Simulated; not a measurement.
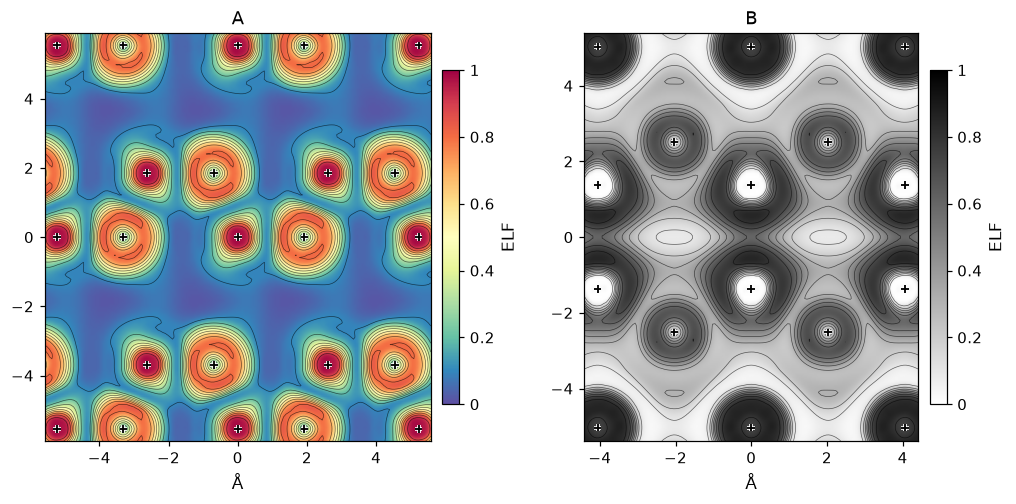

The electron localisation function of 2 systems, each on a plane through atoms (crosses mark nuclei in the plane).

All numbers below come from an electronic-structure code, DFT PBEsol, scalar-relativistic, plane waves, PAW.

System 1: CaP2Ru2, the (010) plane of the conventional cell. Space group I4/mmm; a structure from a database of computed crystals, not necessarily the ambient phase; changed on purpose from its base cell (volume × 1.06, shape and atoms relaxed); computed pressure about −5 GPa in this cell; computed without spin polarisation.

```
Ca P Ru
1.0
     4.06092    0.00000    0.00000
     0.00000    4.06092    0.00000
     0.00000    0.00000   10.06497
Ca P Ru
2 4 4
Direct
  0.00000 0.00000 0.00000
  0.50000 0.50000 0.50000
  0.00000 0.00000 0.63681
  0.50000 0.50000 0.13681
  0.00000 0.00000 0.36319
  0.50000 0.50000 0.86319
  0.00000 0.50000 0.25000
  0.50000 0.00000 0.75000
  0.50000 0.00000 0.25000
  0.00000 0.50000 0.75000
```

System 2: CoO, the (110) plane of the cell of the magnetic structure. Space group P6₃mc; a cell that goes back to a database of computed crystals (as listed there, or changed since), not necessarily the ambient phase; computed pressure about −10 GPa in this cell; spin-polarised.

**Which map belongs to which system?**

Panel A is system 2, CoO: the plane holds Co and O. Co–O (1.92 Å): the ELF peaks at about 0.85 in the valence shell of O, 0.6 Å from its nucleus, and is about 0.20 at the midpoint; no localised pair shows between them. Panel B is system 1, CaP2Ru2: the plane holds Ca, P and Ru. P–Ru (2.33 Å): the ELF peaks at about 0.75 in the valence shell of P, 0.8 Å from its nucleus, and is about 0.40 at the midpoint.

Wall time of the runs: PBEsol fixed-volume relaxation (5 atoms), 72 s on 2 threads; PBEsol single point (4 atoms), 1.7 min on one thread. They ran on Intel Xeon Platinum 8488C (Sapphire Rapids). Launch command of the longer: `dft run input.yaml --threads 1 --pin off --max-ram 2560MiB --backend cpu --events-out ev --progress --plain --runs-dir out`. This isn't a like-for-like benchmark. The hosts were shared, and the program was a development build.
